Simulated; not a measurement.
**Ta$_{2}$N: density, localisation and related maps**

```xyz
9
Lattice="5.2089 0.0000 0.0000 -2.6044 4.5110 0.0000 0.0000 0.0000 4.8668" Properties=species:S:1:pos:R:3 pbc="T T T"
Ta    1.7359    3.0066    3.6657
Ta   -0.8686    1.5044    3.6657
Ta    1.7371    0.0000    3.6657
Ta    0.8686    1.5044    1.2011
Ta   -1.7359    3.0066    1.2011
Ta    3.4718    0.0000    1.2011
N     2.6045    1.5037    2.4334
N     0.0000    3.0074    2.4334
N     0.0000    0.0000    0.0000
```

Space group P-31m; a structure from a database of computed crystals, not necessarily the ambient phase; changed on purpose from its base cell (volume × 0.97, shape and atoms relaxed); computed pressure about 10 GPa in this cell; computed without spin polarisation.

Theory: DFT PBEsol, scalar-relativistic, plane waves, PAW.

In a PAW calculation such maps are meaningful between the atoms, not at the nuclei.

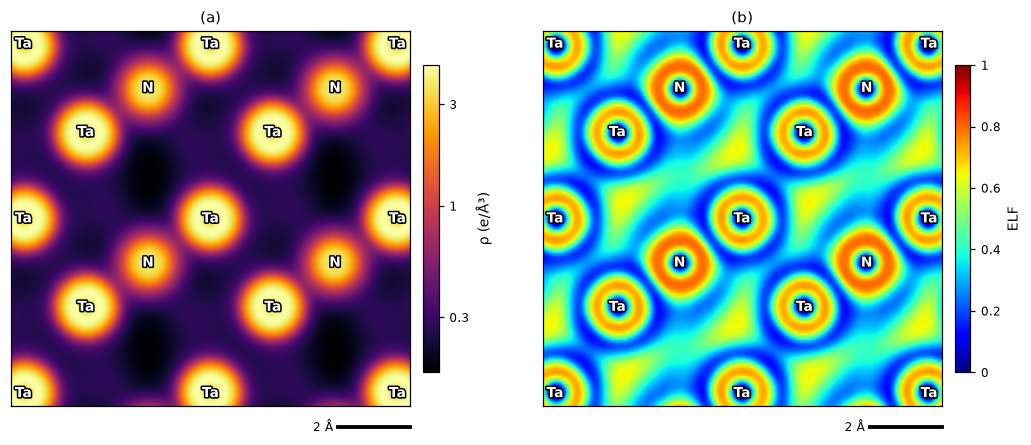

Figure 1. (a) valence charge density (pseudo); (b) electron localisation function on the (100) plane of the conventional cell.

What do the fields say about this system?

The plane passes through Ta and N nuclei. Ta–N (2.13 Å): ρ is about 0.66 e/Å³ halfway; the ELF peaks at about 0.80 in the valence shell of N, 0.6 Å from its nucleus, and drops to about 0.20 between the two atoms; no shared electron pair shows on this line. Ta–Ta (2.96 Å): the density is about 0.27 e/Å³ at the midpoint; the ELF is about 0.25 at the midpoint: no shared electron pair shows on this line. Ta–Ta (3.02 Å): ρ is about 0.27 e/Å³ halfway; the ELF is about 0.25 at the midpoint; no shared electron pair shows on this line. Between the atoms the lowest density in this plane is 0.17 e/Å³. The features right at Ta lie inside the PAW spheres, where the map follows smoothed inner orbitals and isn't to be read closely.

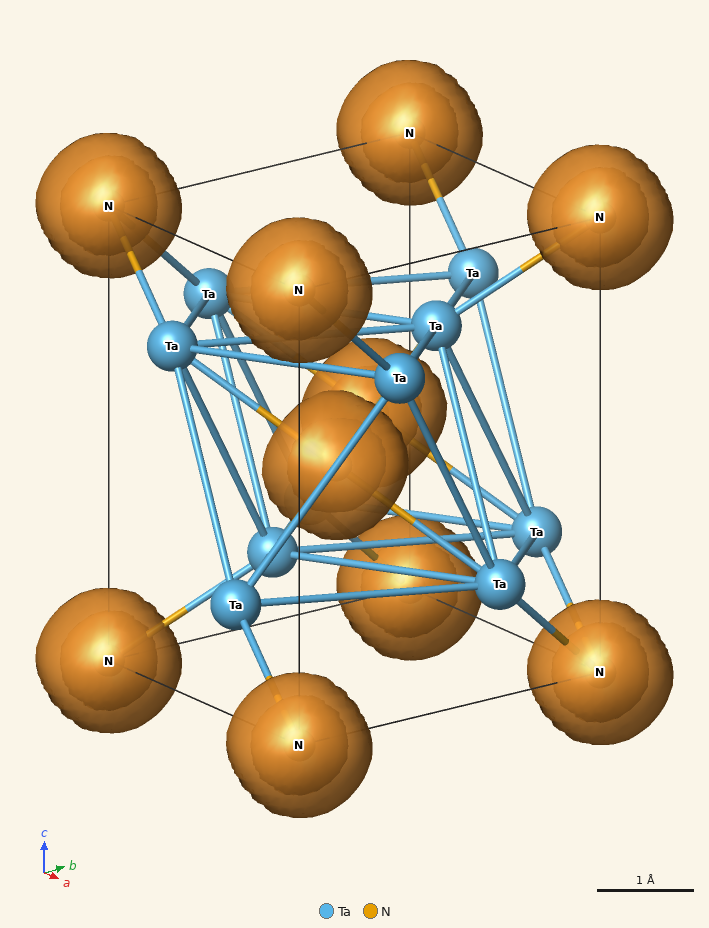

Figure 2. Isosurface of the electron localisation function at 0.75 (orange), seen slightly off an axis. Core shells and regions of very low density are left out. Sticks mark near contacts.

Describe the localisation domains.

At this value the surface marks out three regions wrapped around N (the valence shell of each), counted in one cell of 9 atoms. Any copies at cell faces, edges or corners count once. Along the contacts the grid gives the following. Ta–N (2.11 Å): the ELF peaks at about 0.80 in the valence shell of N, 0.6 Å from its nucleus, and drops to about 0.20 between the two atoms (no localised pair shows between them).

Metal or insulator at this level of theory?

It has no gap at the Fermi level in this calculation; for some compounds with open d or f shells that is a failure of the functional, or of the magnetic order tried, and not a property.

A run of the PBEsol fixed-volume relaxation behind this (9 atoms in its input) needed 2.3 min of wall time on 2 threads of Arm Neoverse V1, with a peak memory of 0.83 GiB. Command: `dft run input.yaml --threads 2 --pin off --max-ram 5120MiB --backend cpu --events-out ev --progress --plain --runs-dir out`. The host was shared with other jobs. The program was a development build.
